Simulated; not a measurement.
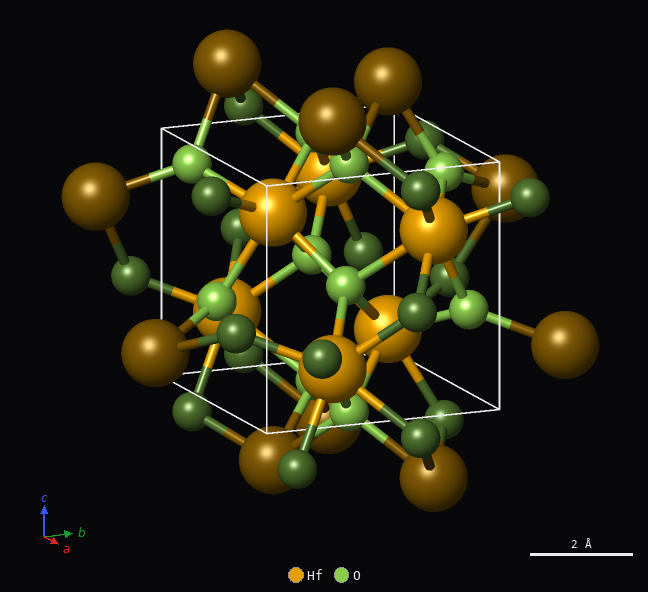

The image is a ball-and-stick drawing of a crystal, viewed slightly off an axis. The simulation cell is drawn as a box. Atoms outside the box are added where they are bonded to one inside, in fainter colours.

Full input:
```yaml
crystal:
  lattice:
    - [5.2283429689, 0.0, 0.0]
    - [0.0, 5.0173157967, 0.0]
    - [0.0, 0.0, 5.0416087228]
  atoms:
    - { symbol: Hf, position: [0.0329063543, 0.2675524362, 0.2422847521] }
    - { symbol: Hf, position: [0.4670936457, 0.2675524362, 0.7422847521] }
    - { symbol: Hf, position: [0.5329063543, 0.7324475638, 0.2422847521] }
    - { symbol: Hf, position: [0.9670936457, 0.7324475638, 0.7422847521] }
    - { symbol: O, position: [0.367964397, 0.0716734551, 0.3799478223] }
    - { symbol: O, position: [0.132035603, 0.0716734551, 0.8799478223] }
    - { symbol: O, position: [0.7339210709, 0.4597119063, 0.4907674255] }
    - { symbol: O, position: [0.7660789291, 0.4597119063, 0.9907674255] }
    - { symbol: O, position: [0.2660789291, 0.5402880937, 0.9907674255] }
    - { symbol: O, position: [0.2339210709, 0.5402880937, 0.4907674255] }
    - { symbol: O, position: [0.867964397, 0.9283265449, 0.3799478223] }
    - { symbol: O, position: [0.632035603, 0.9283265449, 0.8799478223] }
kpoints:
  mp_grid: { grid: [4, 4, 4] }
hamiltonian:
  xc: pbesol
scf:
  occupations: { method: fixed }
phonons:
  method: dfpt
  dielectric: true
  qpoints: [[0, 0, 0]]
  rigid_motions: translations
```
Run as:
```sh
dft run input.yaml --threads 4 --pin off --max-ram 7372MiB --backend cpu --events-out ev --progress --plain --runs-dir out
```

All computed values are from DFT, PBEsol, plane waves, PAW. Settings: a basis cut at 420 eV, k-points on a 4×4×4 grid, no spin polarisation.

Predict the gap.

Answer. An insulator at this level, with a gap of 4.38 eV, indirect; the smallest direct gap is 4.57 eV.

How large is ε∞?

Answer. ε∞ averages 5.1.

Origin of the cell: a structure listed in the Materials Project. Earlier steps of the study may have refined or changed the cell and positions. The program was used for an electronic-structure calculation on it.

Time and hardware: the PBEsol phonon run behind this took 3 min (wall time) on 4 threads of Intel Xeon 6975P-C (Granite Rapids), with a peak memory of 3.7 GiB. The host was shared, and the program was a development build.
